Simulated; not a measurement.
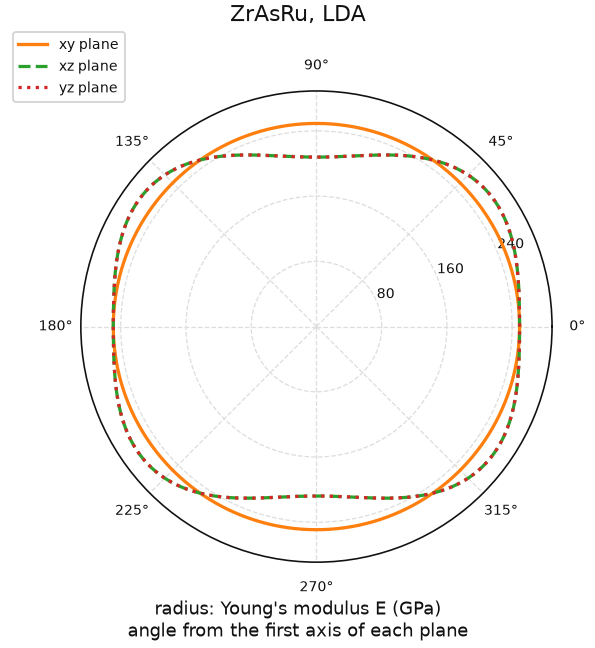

Plotted: Young's modulus as a function of direction in the xy, xz and yz planes for ZrAsRu, space group P-62m (No. 189).

Structure:
```xyz
9
Lattice="6.5159 0.0000 0.0000 -3.2579 5.6429 0.0000 0.0000 0.0000 3.8602" Properties=species:S:1:pos:R:3 pbc="T T T"
Zr    1.3590    2.3539    1.9301
Zr    3.7978    0.0000    1.9301
Zr   -1.8989    3.2890    1.9301
As    0.0000    0.0000    1.9301
As    3.2579    1.8810    0.0000
As    0.0000    3.7620    0.0000
Ru   -0.7940    1.3752    0.0000
Ru    1.5880    0.0000    0.0000
Ru    2.4640    4.2677    0.0000
```

Computed with an electronic-structure code: elastic stress-strain coefficients at zero temperature from small strains of the given cell, Voigt order xx yy zz yz xz xy, Cartesian axes of the cell vectors; plane waves with PAW datasets, Γ-centred k mesh. Level: LDA, no spin polarisation.

```json
{"setting": "wave cutoff", "value": "420 eV"}
{"setting": "k mesh", "value": "6×6×10"}
{"setting": "occupations", "value": "Fermi–Dirac"}
{"setting": "smearing width", "value": "0.15 eV"}
{"setting": "ions", "value": "relaxed"}
{"setting": "strain amplitude", "value": "0.005"}
```

How anisotropic is Young's modulus?

Over all directions E runs from 208 to 268 GPa, a ratio of 1.29.

What is E along the Cartesian axes and along their diagonal?

E is 249 GPa along x, 249 GPa along y and 208 GPa along z, and 268 GPa along the body diagonal x + y + z.

Note: metal sensitive to the k mesh.

Timing: the LDA elastic-constant run behind this (9 atoms in its input) took 50 min on 2 threads of Intel Xeon at 2.5 GHz (Skylake/Cascade Lake), with a peak memory of 1.3 GiB. Launch command: `dft run input.yaml --threads 2 --pin off --max-ram 6144MiB --backend cpu --events-out ev --progress --plain --runs-dir out`. The host was shared, so the time is rough. The program was a development build.
